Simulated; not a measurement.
Geometry relaxation, with input and output: GeSe2

System: GeSe2 (I-42d, 6 atoms in the cell).
Method: DFT PBE, scalar-relativistic, plane waves, PAW, no spin polarisation.

The structure derives from a Materials Project entry. It belongs to a series of runs on one base structure; here: volume × 0.97, shape and atoms relaxed.

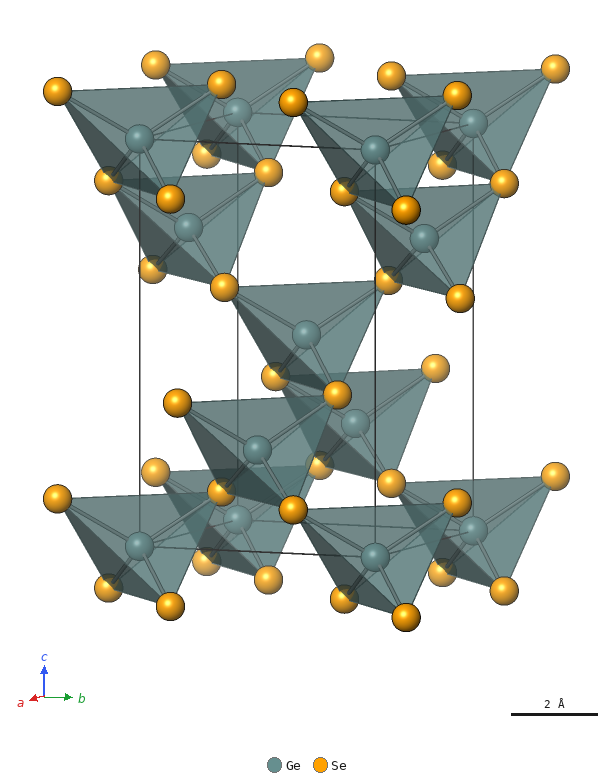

Fig. 1: The structure as given in the input (polyhedral view of the cell 2 times as large as that of the calculation, set on its symmetry axes, seen slightly off an axis; polyhedra are completed across the faces of the cell).

### The input
```yaml
crystal:
  lattice:
    - [-2.9906926076, 2.9906926076, 4.8024153384]
    - [2.9906926076, -2.9906926076, 4.8024153384]
    - [2.9906926076, 2.9906926076, -4.8024153384]
  atoms:
    - { symbol: Ge, position: [0.75, 0.25, 0.5] }
    - { symbol: Ge, position: [0.0, 0.0, 0.0] }
    - { symbol: Se, position: [0.6400250774, 0.625, 0.5150250774] }
    - { symbol: Se, position: [0.375, 0.8900250774, 0.0150250774] }
    - { symbol: Se, position: [0.875, 0.3599749226, 0.9849749226] }
    - { symbol: Se, position: [0.1099749226, 0.125, 0.4849749226] }
basis:
  ecutwfc: 420
kpoints:
  mp_grid: { grid: [6, 6, 6] }
hamiltonian:
  xc: pbe
scf:
  occupations: { method: gaussian, width: 0.02 }
output:
  forces: true
  stress: true
  eigenvalues: true
relax:
  adjacent_minimum: "off"
  f_tol: 0.01
  max_steps: 30
  cell: { stress_tol: 0.1, fix: [volume] }
```

Launch command:
```bash
dft run input.yaml --threads 1 --pin off --max-ram 2560MiB --backend cpu --events-out ev --progress --plain --runs-dir out
```

### Output
```
Engine: dft, aarch64-unknown-linux-gnu
Pseudopotentials: kind: paw
Pseudopotential: Ge, paw, valence charge 14, recommended cutoff 420 eV (normal), Ge.paw
Pseudopotential: Se, paw, valence charge 16, recommended cutoff 420 eV (normal), Se.paw
Functional definition: PBE
  parameter kappa = 0.804
  parameter beta = 0.06672455060314922
  exchange = pbe_x(kappa = kappa, mu = beta*pi^2/3)
  correlation = pbe_c(beta = beta)
Crystal: 6 atoms, lattice volume = 171.816 Å³
Basis set: ecut = 420 eV, 3325 PW (Γ), exchange–correlation on 90×90×90 points (8 copies of the dense FFT grid, shifted against one another)
Bands: 56, of which v1, the nominal top of the filled ones, is band 46 counted from 1 (45 counted from 0)
Symmetry: 8 space group operations
Space group: I-42d (ITA 122), of the structure as read, at distance tolerance 5.6e-5 Å
k-points: 30 of 216 (time reversal used)
Non-local potential: Ge, projectors of the file, l = 0: 2, l = 1: 2, l = 2: 3, l = 3: 1
Non-local potential: Se, projectors of the file, l = 0: 2, l = 1: 2, l = 2: 3, l = 3: 1
PAW form: soft (Blöchl's): semilocal exchange-correlation on the pseudo side does not see the compensation charge
PAW one-centre angular grid: Ge, 590 points (default); XC on 64 Gauss nodes
PAW one-centre angular grid: Se, 590 points (default); XC on 64 Gauss nodes
Initial density: superposition of atomic densities (neutral atoms: chi_scale 0, normalization atom), corrected by the library's trained network
Initial wavefunctions: pseudopotential atomic-orbital guess
Functional: x = pbe(κ = 0.804, μ = 0.2195149727645171), c = pbe(β = 0.06672455060314922)
SCF iter   1: F=—  HF=-30467.805709 eV  |F-HF|=—  |Δ(HF+E_count)|=         —  Δρ=1.09e-3  dr2=1.82e-3  ethr=1.77e-3  ⟨swp⟩=6.0  Hψ=6189  notcnv=0
preconditioner: auto → Resta (q_TF=auto, 2.459 Å⁻¹)  ε∞=3.5  [insulator: Δε(μ)=1.704 eV  Ē_g=10.226 eV  σ=0.020 eV  W_gap=1.00  n_scr=50 (ndim 8)  ℏωp=16.0 eV  f_vac=0.158  D(μ)=0.00/eV (n_scr^D=0)  ε∞_Penn≈3.5]
SCF iter   2: F=—  HF=-30467.804941 eV  |F-HF|=—  |Δ(HF+E_count)|=   7.68e-4  Δρ=6.80e-4  dr2=4.97e-4  ethr=1.98e-6  ⟨swp⟩=2.0  Hψ=2938  notcnv=0  defer=92
SCF iter   3: F=—  HF=-30467.805147 eV  |F-HF|=—  |Δ(HF+E_count)|=   2.06e-4  Δρ=2.73e-4  dr2=9.04e-5  ethr=5.40e-7  ⟨swp⟩=2.0  Hψ=2368  notcnv=0  defer=92
SCF iter   4: F=—  HF=-30467.805336 eV  |F-HF|=—  |Δ(HF+E_count)|=   1.88e-4  Δρ=8.34e-5  dr2=9.85e-6  ethr=9.83e-8  ⟨swp⟩=2.0  Hψ=2068  notcnv=0  defer=92
SCF iter   5: F=—  HF=-30467.805351 eV  |F-HF|=—  |Δ(HF+E_count)|=   1.54e-5  Δρ=3.03e-5  dr2=1.19e-6  ethr=1.07e-8  ⟨swp⟩=2.0  Hψ=2368  notcnv=0  defer=92
SCF iter   6: F=—  HF=-30467.805351 eV  |F-HF|=—  |Δ(HF+E_count)|=   1.63e-8  Δρ=7.83e-6  dr2=1.24e-7  ethr=1.30e-9  ⟨swp⟩=2.0  Hψ=2854  notcnv=0  defer=92
SCF iter   7: F=-30467.805351 eV  HF=-30467.805351 eV  |F-HF|=1.16e-8  |Δ(HF+E_count)|=   9.66e-8  Δρ=2.61e-6  dr2=1.51e-8  ethr=1.09e-10  ⟨swp⟩=8.9  Hψ=7314  notcnv=0
SCF 1 converged in 7 iterations: F = -30467.805351 eV  dr2 = 1.51e-8
  greatest PAW one-centre occupation: 1.000 electrons in one spin orbital (limit 2), on the Se atom at site 3 (counted from 0), in its partial waves of l = 2
relax step   1: F+E_penalty+E_count = -30467.80535102 eV  Δ(F+E_penalty+E_count) = +0.000e0 eV  max|allowed force component| = 2.619e-1 eV/Å  Δτ_max = 0.0000 Å  P = +1.582 GPa  Ω = 171.816 Å³  fix = [volume]  reactions: volume +1.582 GPa  (7 SCF iters, dr2 threshold 1.00e-7 eV, accepted)
Initial density: handed on by an earlier stage of this run
Initial wavefunctions: those handed on with the density
iter 1 solved again at ethr=2.60e-6 eV; its pass at ethr=3.10e-3 eV (dr2=2.39e-3 eV) is discarded
SCF iter   1: F=—  HF=-30467.821767 eV  |F-HF|=—  |Δ(HF+E_count)|=         —  Δρ=1.58e-3  dr2=2.40e-3  ethr=2.60e-6  ⟨swp⟩=2.1  Hψ=6374  notcnv=0
preconditioner: auto → Resta (q_TF=auto, 2.459 Å⁻¹)  ε∞=3.5  [insulator: Δε(μ)=1.543 eV  Ē_g=10.129 eV  σ=0.020 eV  W_gap=1.00  n_scr=50 (ndim 8)  ℏωp=16.0 eV  f_vac=0.149  D(μ)=0.00/eV (n_scr^D=0)  ε∞_Penn≈3.5]
SCF iter   2: F=—  HF=-30467.821566 eV  |F-HF|=—  |Δ(HF+E_count)|=   2.01e-4  Δρ=8.37e-4  dr2=6.87e-4  ethr=2.60e-6  ⟨swp⟩=2.6  Hψ=2790  notcnv=0
SCF iter   3: F=—  HF=-30467.821619 eV  |F-HF|=—  |Δ(HF+E_count)|=   5.32e-5  Δρ=1.41e-4  dr2=3.46e-5  ethr=7.46e-7  ⟨swp⟩=2.6  Hψ=2883  notcnv=0
SCF iter   4: F=—  HF=-30467.821654 eV  |F-HF|=—  |Δ(HF+E_count)|=   3.41e-5  Δρ=5.00e-5  dr2=4.18e-6  ethr=3.76e-8  ⟨swp⟩=2.0  Hψ=3060  notcnv=0
SCF iter   5: F=—  HF=-30467.821656 eV  |F-HF|=—  |Δ(HF+E_count)|=   2.13e-6  Δρ=1.68e-5  dr2=6.59e-7  ethr=6.52e-10  ⟨swp⟩=6.0  Hψ=7265  notcnv=0
SCF iter   6: F=-30467.821656 eV  HF=-30467.821656 eV  |F-HF|=9.27e-9  |Δ(HF+E_count)|=   6.89e-7  Δρ=7.34e-6  dr2=1.14e-7  ethr=6.52e-10  ⟨swp⟩=5.0  Hψ=6077  notcnv=0
SCF 2 converged in 6 iterations: F = -30467.821656 eV  dr2 = 1.14e-7
  greatest PAW one-centre occupation: 1.000 electrons in one spin orbital (limit 2), on the Se atom at site 2 (counted from 0), in its partial waves of l = 2
relax step   2: F+E_penalty+E_count = -30467.82165633 eV  Δ(F+E_penalty+E_count) = -1.631e-2 eV  max|allowed force component| = 2.791e-3 eV/Å  Δτ_max = 0.0316 Å  P = +0.545 GPa  Ω = 171.816 Å³  fix = [volume]  reactions: volume +0.545 GPa  (6 SCF iters, dr2 threshold 6.00e-7 eV, accepted)
Initial wavefunctions: pseudopotential atomic-orbital guess (no wavefunctions were taken with the density)
iter 1 solved again at ethr=8.56e-8 eV; its pass at ethr=3.10e-3 eV (dr2=7.88e-5 eV) is discarded
SCF iter   1: F=—  HF=-30467.821619 eV  |F-HF|=—  |Δ(HF+E_count)|=         —  Δρ=7.32e-6  dr2=1.13e-7  ethr=8.56e-8  ⟨swp⟩=3.0  Hψ=10197  notcnv=0
preconditioner: auto → Resta (q_TF=auto, 2.459 Å⁻¹)  ε∞=3.5  [insulator: Δε(μ)=1.541 eV  Ē_g=10.131 eV  σ=0.020 eV  W_gap=1.00  n_scr=50 (ndim 8)  ℏωp=16.0 eV  f_vac=0.149  D(μ)=0.00/eV (n_scr^D=0)  ε∞_Penn≈3.5]
SCF iter   2: F=—  HF=-30467.821656 eV  |F-HF|=—  |Δ(HF+E_count)|=   3.64e-5  Δρ=4.06e-6  dr2=4.57e-8  ethr=1.23e-10  ⟨swp⟩=2.0  Hψ=2981  notcnv=0
SCF iter   3: F=—  HF=-30467.821656 eV  |F-HF|=—  |Δ(HF+E_count)|=   4.30e-8  Δρ=2.76e-6  dr2=2.23e-8  ethr=4.97e-11  ⟨swp⟩=2.0  Hψ=1891  notcnv=0
SCF iter   4: F=—  HF=-30467.821656 eV  |F-HF|=—  |Δ(HF+E_count)|=   4.36e-8  Δρ=3.86e-7  dr2=3.27e-10  ethr=2.43e-11  ⟨swp⟩=2.0  Hψ=2160  notcnv=0
SCF iter   5: F=-30467.821656 eV  HF=-30467.821656 eV  |F-HF|=3.27e-11  |Δ(HF+E_count)|=  1.46e-11  Δρ=1.91e-7  dr2=4.23e-11  ethr=1.00e-12  ⟨swp⟩=4.1  Hψ=5978  notcnv=0
SCF 3 converged in 5 iterations: F = -30467.821656 eV  dr2 = 4.23e-11
relax step   3: F+E_penalty+E_count = -30467.82165572 eV  Δ(F+E_penalty+E_count) = +6.093e-7 eV  max|allowed force component| = 2.797e-3 eV/Å  Δτ_max = 0.0000 Å  P = +0.545 GPa  Ω = 171.816 Å³  fix = [volume]  reactions: volume +0.545 GPa  stress off target by 7.18e-2 GPa on what of the cell is left free  SCF on the basis re-selected at this cell (its energy is not comparable with the rows above)  (5 SCF iters)
```

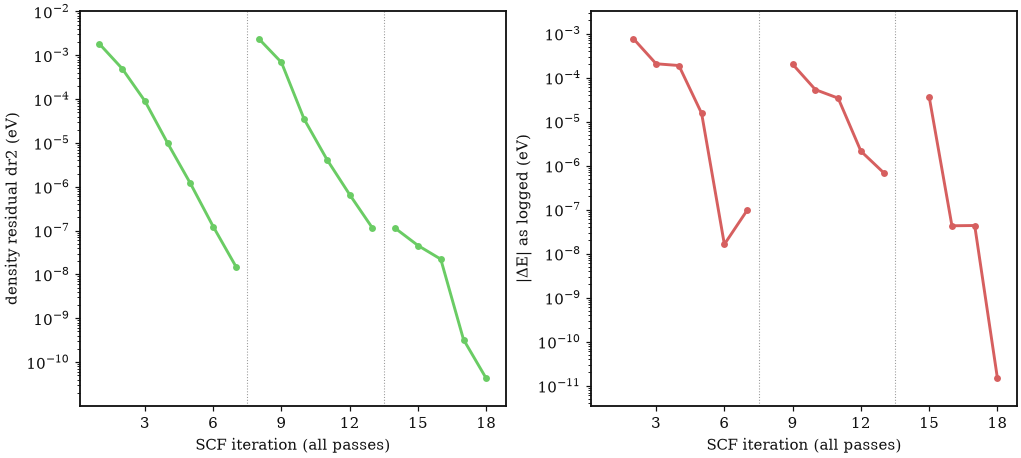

Fig. 2: Convergence of the self-consistent field: density residual dr2 and size of the energy change against the SCF iteration. The dotted lines part the SCF passes of the relaxation: geometry steps, rejected trials and re-solves on a re-selected basis. The passes take 7, 6 and 5 iterations.

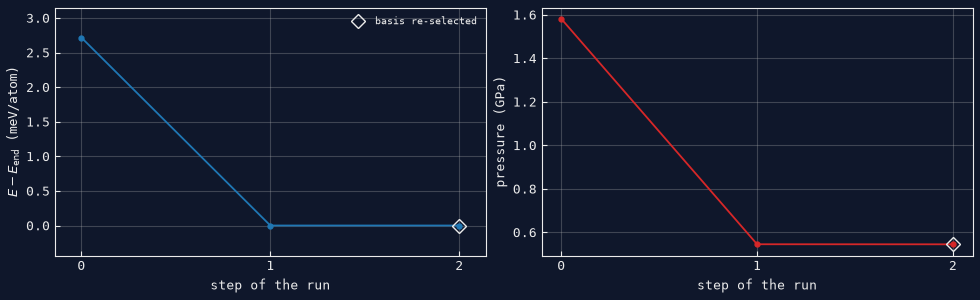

Fig. 3: Progress of the relaxation, step by step (the first geometry is step 0 here and step 1 in the log).

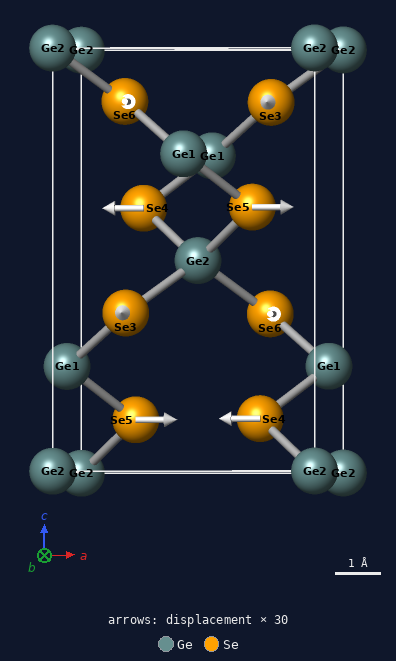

Fig. 4: The starting structure with the displacements as white arrows, magnified 30 times (ball-and-stick view of the cell 2 times as large as that of the calculation, set on its symmetry axes, seen at an oblique angle). Over 1 geometry step the energy falls by 2.7 meV per atom. The largest force component goes from 0.26 to 0.0028 eV/Å. The pressure goes from 1.58 to 0.55 GPa. The largest moves relative to the cell, 0.032 Å, are those of Se3, Se4, Se5 and Se6. Ge stays in place. The drawn cell changes at constant volume: a = b 5.981 → 5.982 Å (0.0 %), c 9.605 → 9.603 Å (0.0 %). Among the contacts that change: Ge1–Se3 2.378 → 2.396 Å. The space group stays I-42d (No. 122). A last SCF at the same geometry on a re-selected plane-wave basis shifts the energy by next to nothing (0.0 meV per atom). (Atoms are counted from 1 in the order of the input.)

```
basis re-selected at this cell: Δ(F+E_penalty+E_count) = +6.093e-7 eV, ΔP = -0.000 GPa vs the last step (what re-selecting the basis moved, of the pressure what is left beyond the Pulay correction that the steps carried, after the strain that the cell walked since its last selection, with what the two solves' SCF thresholds leave and, on support functions, any second-order correction that the steps lacked; it is no measure of the basis error at this ecutwfc). This SCF's stress stands 7.18e-2 GPa from its target on what of the cell is left free (relax.cell.stress_tol is 1.00e-1 GPa) and its largest allowed force component is 2.80e-3 eV/Å (relax.f_tol is 1.00e-2 eV/Å): within both
SCF converged after 5 iterations
Free energy (F): -30467.821656 eV
Harris-Foulkes:  -30467.821656 eV  (|F-HF|=3.27e-11)
Internal energy: -30467.821656 eV  (E = F + TS)
E sigma→0 (E₀):  -30467.821656 eV
Fermi energy:    6.111344 eV
--- Per-component energies (eV) ---
  E_band       = -2054.409887
  E_kinetic    = 691.870031
  E_local      = -16453.012465  (includes V_loc(G=0)·N_el)
  E_nonlocal   = -1543.103217
  E_hartree    = 7760.694014
  E_xc         = -565.127545
  E_vxc        = -517.961142  (∫ρ·V_xc dr)
  E_paw        = -11687.055565  (= ΣΔE_a)
  E_vpaw       = 246.410231  (= ΣTr[D̂ρ^β])
  E_aug_tail   = -0.001769  (compensation charges beyond the density's cutoff)
  E_ewald      = -8672.085140
  E_smearing   = -0.000000  (= −TS)
  E_closure    = -0.000000  (closes the sum)
  Σ components = -30467.821656   (vs F -30467.821656, Δ=0.00e0)
--- Forces (eV/Å), atoms counted from 1 ---
  atom   1  Ge     0.00000000     0.00000000     0.00000000
  atom   2  Ge     0.00000000     0.00000000     0.00000000
  atom   3  Se     0.00000000     0.00279746    -0.00000000
  atom   4  Se     0.00279746     0.00000000    -0.00000000
  atom   5  Se    -0.00279746     0.00000000     0.00000000
  atom   6  Se     0.00000000    -0.00279746    -0.00000000
  max |Σ_I F_I| component: 4.29e-17 eV/Å
--- Stress (GPa, compression-positive) ---
        0.509219       0.000000       0.000000
        0.000000       0.509219       0.000000
        0.000000       0.000000       0.616855
  P = ⅓ Tr σ = 0.5451 GPa (5.451 kbar)
--- Band table (eV; the first three rows and the last of 30) ---
  k-point 0: bands = ["-41.7588", "-41.7587", "-41.7587", "-41.7587", "-41.7584", "-41.7584", "-41.7582", "-41.7582", "-41.6085", "-41.6083", "-41.6083", "-41.6082", "-41.5549", "-41.5549", "-41.5548", "-41.5548", "-41.5233", "-41.5233", "-41.5233", "-41.5233", "-19.3679", "-19.3602", "-19.3602", "-19.3568", "-19.3482", "-19.3482", "-19.3312", "-19.3280", "-19.3274", "-19.3233", "-8.6361", "-6.8117", "-6.8117", "-6.4388", "-3.5512", "-0.5909", "0.9739", "0.9739", "1.8005", "2.1250", "3.5188", "3.5188", "3.5860", "4.9732", "4.9732", "5.3411", "7.0105", "7.6555", "7.9810", "9.7445", "9.7445", "10.2316", "12.0492", "12.1014", "12.1014", "13.1647"]
  k-point 1: bands = ["-41.7588", "-41.7587", "-41.7587", "-41.7586", "-41.7584", "-41.7584", "-41.7582", "-41.7582", "-41.6085", "-41.6083", "-41.6083", "-41.6082", "-41.5549", "-41.5549", "-41.5548", "-41.5548", "-41.5233", "-41.5233", "-41.5232", "-41.5232", "-19.3676", "-19.3611", "-19.3593", "-19.3561", "-19.3489", "-19.3488", "-19.3309", "-19.3277", "-19.3275", "-19.3235", "-8.5209", "-6.9687", "-6.8464", "-6.4995", "-3.3572", "-0.8844", "1.0659", "1.2519", "1.9948", "2.0404", "3.5428", "3.5799", "3.8008", "4.4562", "4.8929", "5.0578", "7.4779", "7.7604", "8.4472", "9.5456", "9.8442", "10.3024", "11.3731", "11.6662", "12.7290", "12.9810"]
  k-point 2: bands = ["-41.7588", "-41.7587", "-41.7586", "-41.7585", "-41.7585", "-41.7584", "-41.7583", "-41.7583", "-41.6084", "-41.6083", "-41.6083", "-41.6083", "-41.5549", "-41.5549", "-41.5548", "-41.5548", "-41.5234", "-41.5234", "-41.5232", "-41.5232", "-19.3665", "-19.3629", "-19.3571", "-19.3546", "-19.3509", "-19.3505", "-19.3302", "-19.3283", "-19.3263", "-19.3240", "-8.2032", "-7.3269", "-6.8908", "-6.6718", "-2.8725", "-1.5179", "1.4249", "1.6914", "1.8440", "2.3855", "3.1408", "3.6483", "4.2469", "4.4797", "4.7576", "4.8924", "7.4592", "7.5637", "8.8929", "9.5579", "9.7551", "10.1973", "10.5185", "11.7843", "12.5279", "12.8941"]
  k-point 29: bands = ["-41.7588", "-41.7588", "-41.7586", "-41.7586", "-41.7583", "-41.7583", "-41.7583", "-41.7583", "-41.6083", "-41.6083", "-41.6083", "-41.6083", "-41.5549", "-41.5549", "-41.5548", "-41.5548", "-41.5233", "-41.5233", "-41.5233", "-41.5233", "-19.3623", "-19.3623", "-19.3616", "-19.3616", "-19.3467", "-19.3467", "-19.3297", "-19.3297", "-19.3253", "-19.3253", "-7.7733", "-7.7733", "-6.8693", "-6.8693", "-2.1285", "-2.1285", "1.7254", "1.7254", "3.1389", "3.1389", "3.2421", "3.2421", "3.4734", "3.4734", "4.8900", "4.8900", "6.8817", "6.8817", "8.2933", "8.2933", "9.8416", "9.8416", "11.9740", "11.9740", "12.0317", "12.0317"]
--- Relaxed structure (2 steps of the walk, 2 accepted, 1 SCFs on fresh bases) ---
  F+E_penalty+E_count = -30467.82165572 eV   max|allowed force component| = 2.797e-3 eV/Å   (the final SCF, on the basis selected at the relaxed cell)
  cell:  # Å, volume = 171.8159 Å³
    - [-2.9910196156124607, 2.9910196156124607, 4.80136530018614]
    - [2.9910196156124607, -2.9910196156124607, 4.80136530018614]
    - [2.9910196156124607, 2.9910196156124607, -4.80136530018614]
  atoms:
    - { symbol: Ge, position: [0.7500000000000001, 0.24999999999999997, 0.5000000000000001] }
    - { symbol: Ge, position: [-3.5052415302565603e-34, -1.9334690472350767e-19, -1.9334690472350822e-19] }
    - { symbol: Se, position: [0.6347401287264112, 0.625, 0.5097401287264112] }
    - { symbol: Se, position: [0.37499999999999994, 0.8847401287264112, 0.009740128726411279] }
    - { symbol: Se, position: [0.875, 0.36525987127358883, 0.9902598712735886] }
    - { symbol: Se, position: [0.11525987127358878, 0.12500000000000003, 0.49025987127358883] }
```

### Trajectory as extended XYZ (Å, eV, eV/Å), 3 frames, from step=1 to step=3
```
6
Lattice="-2.9907 2.9907 4.8024 2.9907 -2.9907 4.8024 2.9907 2.9907 -4.8024" Properties=species:S:1:pos:R:3:forces:R:3 step=1 energy=-30467.80535 pressure_GPa=1.58
Ge    0.0000    2.9907    2.4012    0.0000   0.0000   0.0000
Ge    0.0000    0.0000    0.0000    0.0000   0.0000   0.0000
Se    1.4953    1.5852    3.6018    0.0000  -0.2619   0.0000
Se    1.5852   -1.4953    6.0030   -0.2619   0.0000   0.0000
Se    1.4055    4.4860    1.2006    0.2619   0.0000   0.0000
Se    1.4953    1.4055   -1.2006    0.0000   0.2619   0.0000
6
Lattice="-2.9910 2.9910 4.8014 2.9910 -2.9910 4.8014 2.9910 2.9910 -4.8014" Properties=species:S:1:pos:R:3:forces:R:3 step=2 energy=-30467.82166 pressure_GPa=0.55
Ge    0.0000    2.9910    2.4007    0.0000   0.0000   0.0000
Ge    0.0000    0.0000    0.0000    0.0000   0.0000   0.0000
Se    1.4955    1.5538    3.6010    0.0000   0.0028   0.0000
Se    1.5538   -1.4955    6.0017    0.0028   0.0000   0.0000
Se    1.4372    4.4865    1.2003   -0.0028   0.0000   0.0000
Se    1.4955    1.4372   -1.2003    0.0000  -0.0028   0.0000
6
Lattice="-2.9910 2.9910 4.8014 2.9910 -2.9910 4.8014 2.9910 2.9910 -4.8014" Properties=species:S:1:pos:R:3:forces:R:3 step=3 energy=-30467.82166 pressure_GPa=0.55
Ge    0.0000    2.9910    2.4007    0.0000   0.0000   0.0000
Ge    0.0000    0.0000    0.0000    0.0000   0.0000   0.0000
Se    1.4955    1.5538    3.6010    0.0000   0.0028   0.0000
Se    1.5538   -1.4955    6.0017    0.0028   0.0000   0.0000
Se    1.4372    4.4865    1.2003   -0.0028   0.0000   0.0000
Se    1.4955    1.4372   -1.2003    0.0000  -0.0028   0.0000
```

### Summary

| quantity | value |
| --- | --- |
| outcome | converged |
| space group (tolerance 0.01 Å) | I-42d (122) |
| electrons treated | 92 |
| free energy | −30467.8217 eV |
| Fermi energy | 6.111 eV |
| gap on the k-point mesh | 1.54 eV |
| pressure | 0.55 GPa |
| final volume | 171.82 Å³ |
| largest force (length of the vector) at the end | 0.003 eV/Å |
| final cell | a = 6.399 Å, b = 6.399 Å, c = 6.399 Å, α = 124.26°, β = 124.26°, γ = 82.76° |
| hardware | 1 thread of Arm Neoverse V1, 24 GiB of memory available, shared host |
| wall time | 96 s |
| peak memory | 0.53 GiB |
